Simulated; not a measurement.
# SiO2: symmetry broken, then relaxed, part 2 of 2

This session takes SiO2 and sets out to break the symmetry and see whether a relaxation comes back.

DFT r2SCAN, scalar-relativistic, plane waves, PAW. The steps go on from the part before.

### Step 8. Relaxation of the disturbed structure

input.yaml reads:

```yaml
crystal:
  lattice:
    - [4.9249681284, 0.0, 0.0]
    - [-2.4624840642, 4.2651475121, 0.0]
    - [0.0, 0.0, 5.4174693961]
  atoms:
    - { symbol: Si, position: [0.4693420098, -0.0247398957, 0.3296665125] }
    - { symbol: Si, position: [0.0244360131, 0.4687364212, 0.6649292648] }
    - { symbol: Si, position: [0.5070332873, 0.4878811485, -0.0386803555] }
    - { symbol: O, position: [0.4378723869, 0.2655410077, 0.2316532283] }
    - { symbol: O, position: [0.7384397005, 0.1792041692, 0.5409980318] }
    - { symbol: O, position: [0.881795754, 0.5982193401, 0.8911773867] }
    - { symbol: O, position: [0.2498229444, 0.3920397886, 0.7450636478] }
    - { symbol: O, position: [0.1321074115, 0.7598153606, 0.4664896145] }
    - { symbol: O, position: [0.5591504925, 0.8733026598, 0.168702669] }
basis:
  ecutwfc: 500
kpoints:
  mp_grid: { grid: [6, 6, 4] }
hamiltonian:
  xc: r2scan
scf:
  occupations: { method: gaussian, width: 0.05 }
output:
  forces: true
  stress: true
  eigenvalues: true
relax:
  adjacent_minimum: "off"
  f_tol: 0.01
  max_steps: 80
  cell: { stress_tol: 0.1 }
```

The run is started by

```sh
$ dft run input.yaml --threads 2 --pin off --max-ram 5120MiB --backend cpu --events-out ev --progress --plain --runs-dir out
```

Log:

```text
Warning: RAYON_NUM_THREADS=2 ignored (pool sized by the plan → 2); use --threads N
Engine: dft, x86_64-unknown-linux-gnu
Pseudopotentials: kind: paw
Pseudopotential: Si, paw, valence charge 4, recommended cutoff 500 eV (meta_gga), Si.paw
Pseudopotential: O, paw, valence charge 6, recommended cutoff 500 eV (meta_gga), O.paw
Functional definition: r2SCAN
  parameter k0 = 0.174
  parameter k1 = 0.065
  parameter a1 = 4.9479
  exchange = r2scan_x(k0 = k0, k1 = k1, a1 = a1)
  correlation = r2scan_c
Crystal: 9 atoms, lattice volume = 113.798 Å³
Basis set: ecut = 500 eV, 2869 PW (Γ), exchange–correlation on 144×144×160 points (64 copies of the dense FFT grid, shifted against one another)
Bands: 33, of which v1, the nominal top of the filled ones, is band 24 counted from 1 (23 counted from 0)
Symmetry: 1 space group operations
Space group: P1 (ITA 1), of the structure as read, at distance tolerance 4.8e-5 Å
k-points: 76 of 144 (time reversal used)
Non-local potential: Si, projectors of the file, l = 0: 2, l = 1: 2, l = 2: 2
Non-local potential: O, projectors of the file, l = 0: 2, l = 1: 2, l = 2: 1
PAW form: soft (Blöchl's): semilocal exchange-correlation on the pseudo side does not see the compensation charge
PAW frozen core: Si, regenerated for the run's functional (the file was generated under x = pbe(κ = 0.804, μ = 0.2195149727645171), c = pbe(β = 0.06672455060314922))
PAW frozen core: O, regenerated for the run's functional (the file was generated under x = pbe(κ = 0.804, μ = 0.2195149727645171), c = pbe(β = 0.06672455060314922))
PAW one-centre angular grid: Si, 302 points (default); XC on 160 Gauss nodes
PAW one-centre angular grid: O, 302 points (default); XC on 160 Gauss nodes
Initial density: superposition of atomic densities (neutral atoms: chi_scale 0, normalization atom), corrected by the library's trained network
Initial wavefunctions: pseudopotential atomic-orbital guess
Functional: x = r2scan, c = r2scan; τ floored in thin density (d = 2e-4 eV/Å³)
SCF iter   1: F=—  HF=-5329.034530 eV  |F-HF|=—  |Δ(HF+E_count)|=         —  Δρ=8.98e-3  dr2=1.03e-1  dr2_τ=1.18e0  ethr=1.77e-3  ⟨swp⟩=6.8  Hψ=14143  notcnv=0  defer=110
preconditioner: auto → Resta (q_TF=auto, 2.363 Å⁻¹)  ε∞=2.9  [insulator: Δε(μ)=4.704 eV  Ē_g=17.349 eV  σ=0.050 eV  W_gap=1.00  n_scr=22 (ndim 8)  ℏωp=24.1 eV  f_vac=0.113  D(μ)=0.00/eV (n_scr^D=0)  ε∞_Penn≈2.9]
SCF iter   2: F=—  HF=-5329.272797 eV  |F-HF|=—  |Δ(HF+E_count)|=   2.38e-1  Δρ=5.41e-3  dr2=2.24e-2  dr2_τ=2.22e-3  ethr=2.15e-4  ⟨swp⟩=3.0  Hψ=5623  notcnv=0  defer=331
SCF iter   3: F=—  HF=-5329.272465 eV  |F-HF|=—  |Δ(HF+E_count)|=   3.32e-4  Δρ=1.50e-3  dr2=2.21e-3  dr2_τ=3.55e-4  ethr=4.67e-5  ⟨swp⟩=2.1  Hψ=3938  notcnv=0  defer=331
SCF iter   4: F=—  HF=-5329.272401 eV  |F-HF|=—  |Δ(HF+E_count)|=   6.35e-5  Δρ=4.94e-4  dr2=1.87e-4  dr2_τ=4.39e-5  ethr=4.60e-6  ⟨swp⟩=2.0  Hψ=3907  notcnv=0  defer=331
SCF iter   5: F=—  HF=-5329.272391 eV  |F-HF|=—  |Δ(HF+E_count)|=   1.04e-5  Δρ=1.47e-4  dr2=1.93e-5  dr2_τ=1.70e-6  ethr=3.90e-7  ⟨swp⟩=2.0  Hψ=3600  notcnv=0  defer=331
SCF iter   6: F=—  HF=-5329.272403 eV  |F-HF|=—  |Δ(HF+E_count)|=   1.24e-5  Δρ=5.46e-5  dr2=2.88e-6  dr2_τ=3.32e-7  ethr=4.01e-8  ⟨swp⟩=2.0  Hψ=3545  notcnv=0  defer=331
SCF iter   7: F=—  HF=-5329.272403 eV  |F-HF|=—  |Δ(HF+E_count)|=   1.33e-7  Δρ=1.67e-5  dr2=2.52e-7  dr2_τ=3.78e-8  ethr=6.00e-9  ⟨swp⟩=2.0  Hψ=3844  notcnv=0  defer=331
SCF iter   8: F=-5329.272403 eV  HF=-5329.272403 eV  |F-HF|=9.29e-9  |Δ(HF+E_count)|=   7.24e-8  Δρ=5.78e-6  dr2=3.77e-8  dr2_τ=3.34e-9  ethr=2.08e-10  ⟨swp⟩=13.0  Hψ=13790  notcnv=0
SCF 1 converged in 8 iterations: F = -5329.272403 eV  dr2 = 3.77e-8
relax step   1: F+E_penalty+E_count = -5329.27240345 eV  Δ(F+E_penalty+E_count) = +0.000e0 eV  max|allowed force component| = 3.836e1 eV/Å  Δτ_max = 0.0000 Å  P = +29.241 GPa  Ω = 113.798 Å³  (8 SCF iters, dr2 threshold 1.00e-7 eV, accepted)
Crystal: 9 atoms, lattice volume = 112.765 Å³
Basis set: ecut = 500 eV, 2863 PW (Γ), exchange–correlation on 144×144×160 points (64 copies of the dense FFT grid, shifted against one another)
Initial density: handed on by an earlier stage of this run
Initial wavefunctions: those handed on with the density
iter 1 solved again at ethr=2.75e-3 eV; its pass at ethr=3.10e-3 eV (dr2=1.32e0 eV) is discarded
SCF iter   1: F=—  HF=-5337.957605 eV  |F-HF|=—  |Δ(HF+E_count)|=         —  Δρ=3.67e-2  dr2=1.33e0  dr2_τ=2.99e0  ethr=2.75e-3  ⟨swp⟩=1.4  Hψ=14535  notcnv=0
preconditioner: auto → Resta (q_TF=auto, 2.366 Å⁻¹)  ε∞=2.9  [insulator: Δε(μ)=5.397 eV  Ē_g=17.520 eV  σ=0.050 eV  W_gap=1.00  n_scr=22 (ndim 8)  ℏωp=24.2 eV  f_vac=0.113  D(μ)=0.00/eV (n_scr^D=0)  ε∞_Penn≈2.9]
SCF iter   2: F=—  HF=-5337.449501 eV  |F-HF|=—  |Δ(HF+E_count)|=   5.08e-1  Δρ=1.62e-2  dr2=2.08e-1  dr2_τ=8.31e-3  ethr=2.75e-3  ⟨swp⟩=3.5  Hψ=5098  notcnv=0
SCF iter   3: F=—  HF=-5337.395568 eV  |F-HF|=—  |Δ(HF+E_count)|=   5.39e-2  Δρ=2.71e-3  dr2=5.54e-3  dr2_τ=6.64e-4  ethr=4.32e-4  ⟨swp⟩=3.2  Hψ=5516  notcnv=0  defer=22
SCF iter   4: F=—  HF=-5337.395958 eV  |F-HF|=—  |Δ(HF+E_count)|=   3.90e-4  Δρ=1.03e-3  dr2=8.42e-4  dr2_τ=1.37e-4  ethr=1.15e-5  ⟨swp⟩=2.0  Hψ=4626  notcnv=0  defer=32
SCF iter   5: F=—  HF=-5337.395979 eV  |F-HF|=—  |Δ(HF+E_count)|=   2.05e-5  Δρ=2.77e-4  dr2=6.27e-5  dr2_τ=6.61e-6  ethr=1.76e-6  ⟨swp⟩=2.0  Hψ=3528  notcnv=0  defer=32
SCF iter   6: F=—  HF=-5337.395998 eV  |F-HF|=—  |Δ(HF+E_count)|=   1.94e-5  Δρ=6.28e-5  dr2=3.71e-6  dr2_τ=2.53e-7  ethr=1.31e-7  ⟨swp⟩=2.4  Hψ=4078  notcnv=0  defer=32
SCF iter   7: F=-5337.396001 eV  HF=-5337.396001 eV  |F-HF|=1.82e-7  |Δ(HF+E_count)|=   3.49e-6  Δρ=2.20e-5  dr2=4.15e-7  dr2_τ=5.48e-8  ethr=1.87e-9  ⟨swp⟩=11.5  Hψ=14194  notcnv=0
SCF 2 converged in 7 iterations: F = -5337.396001 eV  dr2 = 4.15e-7
relax step   2: F+E_penalty+E_count = -5337.39600129 eV  Δ(F+E_penalty+E_count) = -8.124e0 eV  max|allowed force component| = 1.215e1 eV/Å  Δτ_max = 0.1962 Å  P = +7.435 GPa  Ω = 112.765 Å³  energy of the carried Pulay correction = +5.140e-4 eV  (7 SCF iters, dr2 threshold 9.00e-7 eV, accepted)
Crystal: 9 atoms, lattice volume = 112.878 Å³
Basis set: ecut = 500 eV, 2865 PW (Γ), exchange–correlation on 144×144×160 points (64 copies of the dense FFT grid, shifted against one another)
iter 1 solved again at ethr=2.63e-3 eV; its pass at ethr=3.10e-3 eV (dr2=1.26e0 eV) is discarded
SCF iter   1: F=—  HF=-5340.512294 eV  |F-HF|=—  |Δ(HF+E_count)|=         —  Δρ=3.28e-2  dr2=1.26e0  dr2_τ=5.38e0  ethr=2.63e-3  ⟨swp⟩=1.4  Hψ=15423  notcnv=0
preconditioner: auto → Resta (q_TF=auto, 2.366 Å⁻¹)  ε∞=2.8  [insulator: Δε(μ)=6.350 eV  Ē_g=18.011 eV  σ=0.050 eV  W_gap=1.00  n_scr=22 (ndim 8)  ℏωp=24.2 eV  f_vac=0.118  D(μ)=0.00/eV (n_scr^D=0)  ε∞_Penn≈2.8]
SCF iter   2: F=—  HF=-5340.288063 eV  |F-HF|=—  |Δ(HF+E_count)|=   2.24e-1  Δρ=1.51e-2  dr2=2.29e-1  dr2_τ=1.15e-2  ethr=2.63e-3  ⟨swp⟩=3.6  Hψ=5247  notcnv=0
SCF iter   3: F=—  HF=-5340.233343 eV  |F-HF|=—  |Δ(HF+E_count)|=   5.47e-2  Δρ=4.54e-3  dr2=1.70e-2  dr2_τ=2.88e-3  ethr=4.78e-4  ⟨swp⟩=3.6  Hψ=5315  notcnv=0  defer=34
SCF iter   4: F=—  HF=-5340.232402 eV  |F-HF|=—  |Δ(HF+E_count)|=   9.41e-4  Δρ=1.51e-3  dr2=2.21e-3  dr2_τ=1.76e-4  ethr=3.53e-5  ⟨swp⟩=2.1  Hψ=4652  notcnv=0  defer=134
SCF iter   5: F=—  HF=-5340.233136 eV  |F-HF|=—  |Δ(HF+E_count)|=   7.33e-4  Δρ=3.57e-4  dr2=9.85e-5  dr2_τ=1.54e-5  ethr=4.60e-6  ⟨swp⟩=2.5  Hψ=3990  notcnv=0  defer=134
SCF iter   6: F=—  HF=-5340.233177 eV  |F-HF|=—  |Δ(HF+E_count)|=   4.10e-5  Δρ=1.48e-4  dr2=1.64e-5  dr2_τ=2.61e-6  ethr=2.05e-7  ⟨swp⟩=2.0  Hψ=3964  notcnv=0  defer=134
SCF iter   7: F=—  HF=-5340.233180 eV  |F-HF|=—  |Δ(HF+E_count)|=   3.38e-6  Δρ=5.40e-5  dr2=2.25e-6  dr2_τ=3.17e-7  ethr=3.41e-8  ⟨swp⟩=2.0  Hψ=3950  notcnv=0  defer=134
SCF iter   8: F=-5340.233181 eV  HF=-5340.233181 eV  |F-HF|=6.38e-8  |Δ(HF+E_count)|=   1.03e-6  Δρ=1.31e-5  dr2=1.50e-7  dr2_τ=1.01e-8  ethr=1.87e-9  ⟨swp⟩=10.2  Hψ=12772  notcnv=0
SCF 3 converged in 8 iterations: F = -5340.233181 eV  dr2 = 1.50e-7
relax step   3: F+E_penalty+E_count = -5340.23318103 eV  Δ(F+E_penalty+E_count) = -2.837e0 eV  max|allowed force component| = 1.157e0 eV/Å  Δτ_max = 0.2000 Å  P = +1.120 GPa  Ω = 112.878 Å³  energy of the carried Pulay correction = +4.577e-4 eV  (8 SCF iters, dr2 threshold 9.00e-7 eV, accepted)
[... 11 lines left out ...]
relax step   4: F+E_penalty+E_count = -5340.28727601 eV  Δ(F+E_penalty+E_count) = -5.409e-2 eV  max|allowed force component| = 2.550e-2 eV/Å  Δτ_max = 0.0652 Å  P = +0.233 GPa  Ω = 113.121 Å³  energy of the carried Pulay correction = +3.363e-4 eV  (7 SCF iters, dr2 threshold 9.00e-7 eV, accepted)
[... 11 lines left out ...]
relax step   5: F+E_penalty+E_count = -5340.28855313 eV  Δ(F+E_penalty+E_count) = -1.277e-3 eV  max|allowed force component| = 3.617e-2 eV/Å  Δτ_max = 0.0254 Å  P = -0.018 GPa  Ω = 113.548 Å³  energy of the carried Pulay correction = +1.241e-4 eV  (6 SCF iters, dr2 threshold 9.00e-7 eV, accepted)
[... 11 lines left out ...]
relax step   6: F+E_penalty+E_count = -5340.29024059 eV  Δ(F+E_penalty+E_count) = -1.687e-3 eV  max|allowed force component| = 2.976e-3 eV/Å  Δτ_max = 0.0197 Å  P = -0.005 GPa  Ω = 113.551 Å³  energy of the carried Pulay correction = +1.223e-4 eV  (7 SCF iters, dr2 threshold 9.00e-7 eV, accepted)
Initial wavefunctions: pseudopotential atomic-orbital guess (no wavefunctions were taken with the density)
iter 1 solved again at ethr=1.47e-7 eV; its pass at ethr=3.10e-3 eV (dr2=7.04e-5 eV) is discarded
SCF iter   1: F=—  HF=-5340.290152 eV  |F-HF|=—  |Δ(HF+E_count)|=         —  Δρ=1.19e-5  dr2=9.84e-8  dr2_τ=2.11e-8  ethr=1.47e-7  ⟨swp⟩=3.6  Hψ=20928  notcnv=0
preconditioner: auto → Resta (q_TF=auto, 2.364 Å⁻¹)  ε∞=2.8  [insulator: Δε(μ)=6.598 eV  Ē_g=18.117 eV  σ=0.050 eV  W_gap=1.00  n_scr=22 (ndim 8)  ℏωp=24.1 eV  f_vac=0.111  D(μ)=0.00/eV (n_scr^D=0)  ε∞_Penn≈2.8]
SCF iter   2: F=—  HF=-5340.290150 eV  |F-HF|=—  |Δ(HF+E_count)|=   2.06e-6  Δρ=5.04e-6  dr2=1.67e-8  dr2_τ=3.28e-9  ethr=2.05e-10  ⟨swp⟩=3.5  Hψ=5287  notcnv=0
SCF iter   3: F=—  HF=-5340.290150 eV  |F-HF|=—  |Δ(HF+E_count)|=  4.29e-10  Δρ=1.94e-6  dr2=3.14e-9  dr2_τ=5.73e-10  ethr=3.48e-11  ⟨swp⟩=2.6  Hψ=4299  notcnv=0
SCF iter   4: F=-5340.290150 eV  HF=-5340.290150 eV  |F-HF|=1.38e-10  |Δ(HF+E_count)|=  8.03e-10  Δρ=4.46e-7  dr2=2.45e-10  dr2_τ=9.56e-12  ethr=1.00e-12  ⟨swp⟩=5.3  Hψ=12400  notcnv=0
SCF 7 converged in 4 iterations: F = -5340.290150 eV  dr2 = 2.45e-10
relax step   7: F+E_penalty+E_count = -5340.29015030 eV  Δ(F+E_penalty+E_count) = +9.029e-5 eV  max|allowed force component| = 2.992e-3 eV/Å  Δτ_max = 0.0000 Å  P = -0.021 GPa  Ω = 113.551 Å³  stress off target by 4.66e-2 GPa  SCF on the basis re-selected at this cell (its energy is not comparable with the rows above)  (4 SCF iters)
basis re-selected at this cell: Δ(F+E_penalty+E_count) = +9.029e-5 eV, ΔP = -0.016 GPa vs the last step (what re-selecting the basis moved, of the pressure what is left beyond the Pulay correction that the steps carried, after the strain that the cell walked since its last selection, with what the two solves' SCF thresholds leave and, on support functions, any second-order correction that the steps lacked; it is no measure of the basis error at this ecutwfc). This SCF's stress stands 4.66e-2 GPa from its target on what of the cell is left free (relax.cell.stress_tol is 1.00e-1 GPa) and its largest allowed force component is 2.99e-3 eV/Å (relax.f_tol is 1.00e-2 eV/Å): within both
SCF converged after 4 iterations
Free energy (F): -5340.290150 eV
Harris-Foulkes:  -5340.290150 eV  (|F-HF|=1.38e-10)
Internal energy: -5340.290150 eV  (E = F + TS)
E sigma→0 (E₀):  -5340.290150 eV
Fermi energy:    5.343659 eV
--- Per-component energies (eV) ---
  E_band       = -241.757138
  E_kinetic    = 1215.392862
  E_local      = -2953.158850  (includes V_loc(G=0)·N_el)
  E_nonlocal   = 353.918590
  E_hartree    = 1062.695953
  E_xc         = -600.435766
  E_vxc        = -794.681751  (∫ρ·V_xc dr)
  E_paw        = -2525.579379  (= ΣΔE_a)
  E_vpaw       = -238.520612  (= ΣTr[D̂ρ^β])
  E_aug_tail   = 0.006448  (compensation charges beyond the density's cutoff)
  E_vtau       = 49.894127  (kinetic-family band-sum trace: ∫τ·v_τ [+ j·A + Jᵃ·Aᵃ] dr)
  E_ewald      = -1892.709064
  E_core_change = -0.420944  (= ΣΔE_core)
  E_smearing   = -0.000000  (= −TS)
  E_closure    = -0.000000  (closes the sum)
  Σ components = -5340.290150   (vs F -5340.290150, Δ=0.00e0)
--- Forces (eV/Å), atoms counted from 1 ---
  atom   1  Si     0.00227586    -0.00077657     0.00103840
  atom   2  Si     0.00217575    -0.00104901     0.00099870
  atom   3  Si    -0.00129917    -0.00102513    -0.00168266
  atom   4  O      0.00029021     0.00216690    -0.00024556
  atom   5  O      0.00127793     0.00147443    -0.00275303
  atom   6  O     -0.00245563    -0.00088480    -0.00143159
  atom   7  O     -0.00092490    -0.00003927     0.00053138
  atom   8  O     -0.00008403     0.00075373     0.00299159
  atom   9  O     -0.00125574    -0.00062310     0.00055112
  max |Σ_I F_I| component: 2.82e-6 eV/Å
--- Stress (GPa, compression-positive) ---
       -0.030778      -0.009605       0.012017
       -0.009605      -0.010722       0.014705
        0.012017       0.014688      -0.021273
  P = ⅓ Tr σ = -0.0209 GPa (-0.209 kbar)
--- Band table (eV; the first three rows and the last of 76) ---
  k-point 0: bands = ["-18.3218", "-16.8183", "-16.8177", "-16.1942", "-16.1700", "-16.1697", "-6.2402", "-6.2349", "-3.4219", "-3.3847", "-3.2161", "-3.2146", "-0.9260", "-0.9216", "-0.6891", "-0.4220", "0.5582", "0.5596", "0.5868", "1.0223", "1.0247", "1.3272", "1.7374", "1.7430", "8.6428", "12.1287", "12.1303", "12.6538", "12.6629", "13.9791", "14.6262", "15.2481", "15.6253"]
  k-point 1: bands = ["-18.2006", "-17.3606", "-16.3826", "-16.1938", "-16.1841", "-16.1535", "-7.0214", "-5.2064", "-3.6512", "-3.5025", "-3.4540", "-2.8347", "-0.9936", "-0.6944", "-0.6063", "-0.2319", "0.2820", "0.4384", "0.5427", "0.5505", "0.9573", "1.4833", "1.8242", "1.9446", "9.2531", "11.9821", "12.0231", "12.0777", "13.1607", "13.7602", "14.2233", "15.1286", "15.2003"]
  k-point 2: bands = ["-17.8588", "-17.8579", "-16.2127", "-16.1920", "-16.1908", "-16.1461", "-7.3148", "-4.2510", "-4.2501", "-3.5860", "-3.5800", "-2.6289", "-0.7007", "-0.6976", "-0.6248", "0.0164", "0.0205", "0.2146", "0.2177", "0.5316", "0.8241", "1.8084", "1.8161", "1.9555", "10.6465", "10.6487", "11.8040", "12.6697", "12.6782", "13.5672", "14.6009", "14.6056", "14.7567"]
  k-point 75: bands = ["-17.7682", "-17.3309", "-16.8907", "-16.2815", "-16.2130", "-16.1890", "-6.2293", "-5.2663", "-4.3911", "-3.2971", "-3.0231", "-2.9179", "-1.1841", "-1.1652", "-0.4066", "-0.0947", "-0.0551", "0.4729", "0.7597", "0.9070", "1.1539", "1.1864", "1.4418", "1.8567", "11.8288", "12.2545", "12.3869", "12.5922", "12.9825", "13.3976", "13.6147", "14.1380", "14.4388"]
--- Relaxed structure (6 steps of the walk, 6 accepted, 1 SCFs on fresh bases) ---
  F+E_penalty+E_count = -5340.29015030 eV   max|allowed force component| = 2.992e-3 eV/Å   (the final SCF, on the basis selected at the relaxed cell)
  cell:  # Å, volume = 113.5512 Å³
    - [4.920302957334951, -0.0018197498184670505, -0.0020198969425384806]
    - [-2.4617274282388286, 4.261981365563865, 0.0003526083816431055]
    - [-0.0022218884638819376, -0.0008349347374918465, 5.416033851706105]
  atoms:
    - { symbol: Si, position: [0.46867815972061194, -0.0003298540142660003, 0.3333149622039471] }
    - { symbol: Si, position: [-0.00010302382254796002, 0.4691690807813839, 0.6666740413656081] }
    - { symbol: Si, position: [0.531446429585525, 0.5312050368654704, 4.06144585246595e-6] }
    - { symbol: O, position: [0.41311306614140597, 0.26850808313865565, 0.21486875265718272] }
    - { symbol: O, position: [0.7301095152377405, 0.14395837183460006, 0.5494486580024919] }
    - { symbol: O, position: [0.8564947722005231, 0.5874798670812323, 0.8822171150332307] }
    - { symbol: O, position: [0.2694665507909931, 0.413853409163414, 0.784298645782028] }
    - { symbol: O, position: [0.1434343615221026, 0.7304299675112678, 0.4506746865073743] }
    - { symbol: O, position: [0.587360168623646, 0.855726037638242, 0.11849907690228464] }
```

Run time: 6.3 min. Hardware: 2 threads of Intel Xeon at 2.50GHz (Skylake/Cascade Lake), shared host; peak memory 0.74 GiB.

Relaxation path:

```csv
step,energy from step 1 (eV/cell),largest force component (eV/Å),pressure (GPa),volume (Å³)
1,0.0000,38.3598,29.24,113.80
2,-8.1236,12.1455,7.44,112.76
3,-10.9608,1.1574,1.12,112.88
4,-11.0149,0.0255,0.23,113.12
5,-11.0162,0.0362,-0.02,113.55
6,-11.0178,0.0030,-0.01,113.55
7,-11.0177,0.0030,-0.02,113.55
```

Step 1 is the start. Step 7 repeats the geometry before it on a plane-wave basis chosen anew for that cell, so its energy need not be comparable with the rows above.

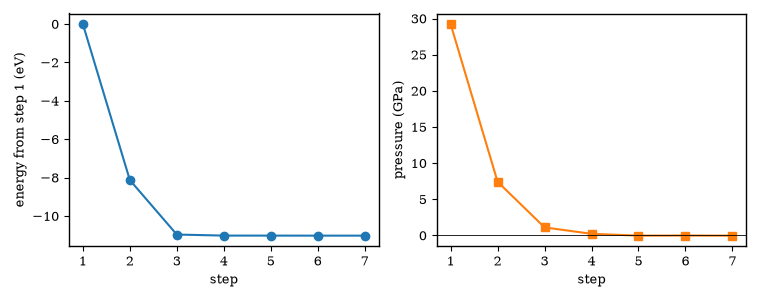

Energy and pressure along the relaxation.

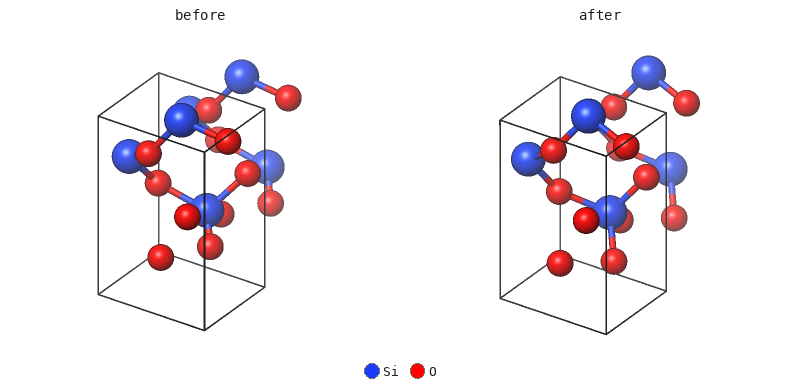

Before and after, at one scale.

|  | before | after | change |
| --- | --- | --- | --- |
| a (Å) | 4.925 | 4.920 | -0.1 % |
| b (Å) | 4.925 | 4.922 | -0.1 % |
| c (Å) | 5.417 | 5.416 | 0.0 % |
| β (°) | 90.00 | 90.05 | +0.1 % |
| γ (°) | 120.00 | 120.03 | 0.0 % |
| volume (Å³/atom) | 12.64 | 12.62 | -0.2 % |
| shortest distance (Å) | 1.196 | 1.612 | +34.8 % |
| space group (0.01 Å) | P1 | C2 | changed |

### Step 9. Summary of results

This closing draws on all 2 parts. Changes of volume or cell count from the first structure of part 1.

| quantity | value |
| --- | --- |
| cost of the disturbance (symmetry broken, then relaxed, step 3) | 777.3 meV/atom |
| end of the relaxation, from the reference (symmetry broken, then relaxed, step 3) | -0.0 meV/atom |
| final space group (symmetry broken, then relaxed, step 3) | P3_121 (tolerance 0.05 Å; reference P3_121) |
| cost of the disturbance (symmetry broken, then relaxed, step 6) | 1224.2 meV/atom |
| end of the relaxation, from the reference (symmetry broken, then relaxed, step 6) | -0.0 meV/atom |
| final space group (symmetry broken, then relaxed, step 6) | P3_121 (tolerance 0.05 Å; reference P3_121) |
| volume change (symmetry broken, then relaxed, step 6) | -0.22 % |

**Reading.** Symmetry broken, then relaxed, step 3: it comes back to the reference (within 1.5 meV/atom), so the structure resists this disturbance. Symmetry broken, then relaxed, step 6: it comes back to the reference (within 1.5 meV/atom), so the structure resists this disturbance. Where forces pass 15 eV/Å atoms stand far too close, the PAW spheres overlap strongly and those numbers are rough.
